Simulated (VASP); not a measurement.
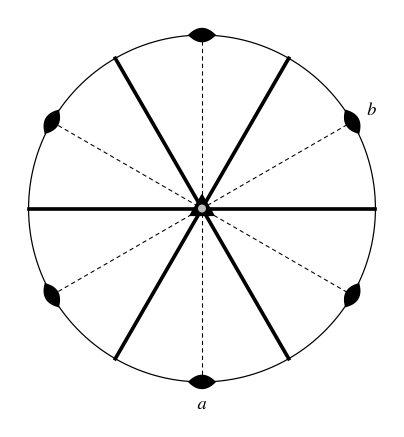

Stereographic projection: heavy lines are mirror planes (a heavy rim: a mirror in the plane of the page); lens, triangle, square and hexagon are 2-, 3-, 4- and 6-fold axes, a lens in an open square is −4, a triangle in an open hexagon −6; thin dashed diameters join the ends of axes that lie in the page; a small open circle marks inversion. The c axis points at the viewer. Computed from the symmetry operations of a computed or model structure of composition NaYSe2.

> Identify the point group and its elements.

-3m (D3d), order 12, trigonal system: one threefold axis, three twofold axes, three mirror planes, an inversion centre.

> Which physical properties does it allow?

It is centrosymmetric, so neither piezoelectric nor pyroelectric; it is not chiral.

The PBE single point behind this (4 atoms in its input) needed 5.1 min on one MPI rank of AMD EPYC 9R45 (Zen 5). Command: `mpirun -np 1 vasp_std > vasp.out`. The host was shared with other jobs.
